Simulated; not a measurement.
Input

```
crystal:
  lattice:
    - [0.0, 2.82685, 2.82685]
    - [2.82685, 0.0, 2.82685]
    - [2.82685, 2.82685, 0.0]
  atoms:
    - { symbol: Ga, position: [0.0, 0.0, 0.0] }
    - { symbol: As, position: [0.25, 0.25, 0.25] }
basis:
  ecutwfc: 500
kpoints:
  mp_grid: { grid: [8, 8, 8] }
hamiltonian:
  xc: r2scan
scf:
  occupations: { method: gaussian, width: 0.02 }
output:
  forces: true
  stress: true
  eigenvalues: true
  write_density: true
  write_potential: true
  elf: true
  volumetric_format: npy
relax:
  adjacent_minimum: "off"
  f_tol: 0.005
  max_steps: 80
  cell: { stress_tol: 0.05 }
```

Launched as:

```sh
dft run input.yaml --threads 1 --pin off --max-ram 2560MiB --backend cpu --events-out ev --progress --plain --runs-dir out
```

Below, planes, directions and counts refer to the conventional cell (a = 5.67 Å, b = 5.67 Å, c = 5.67 Å, α = 90.00°, β = 90.00°, γ = 90.00°).

The fields are those of the relaxed geometry.

Space group F-43m.

Method: DFT r2SCAN, scalar-relativistic, plane waves, PAW.

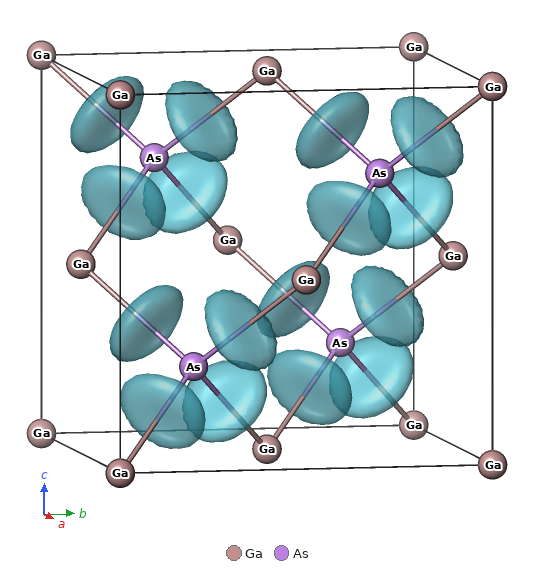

GaAs. Isosurface of the electron localisation function at 0.7 (cyan), seen slightly off an axis. Core shells and regions of very low density are left out. Sticks mark near contacts.

In a PAW calculation such maps are meaningful between the atoms, not at the nuclei.

### Identify the bonds, lone pairs and shells in this picture.

The ELF exceeds this value in 16 regions between bonded As–Ga atoms (shared pairs), counted in one cell of 8 atoms. Regions shared between cells count once.

Values along some short contacts:
Ga–As (2.45 Å): the ELF peaks at about 0.80 between the atoms; a shared electron pair.

### Does the calculation give a band gap?

It is gapped, with a Kohn–Sham gap of 0.96 eV at the computed k-points, an upper bound to the gap of this method.
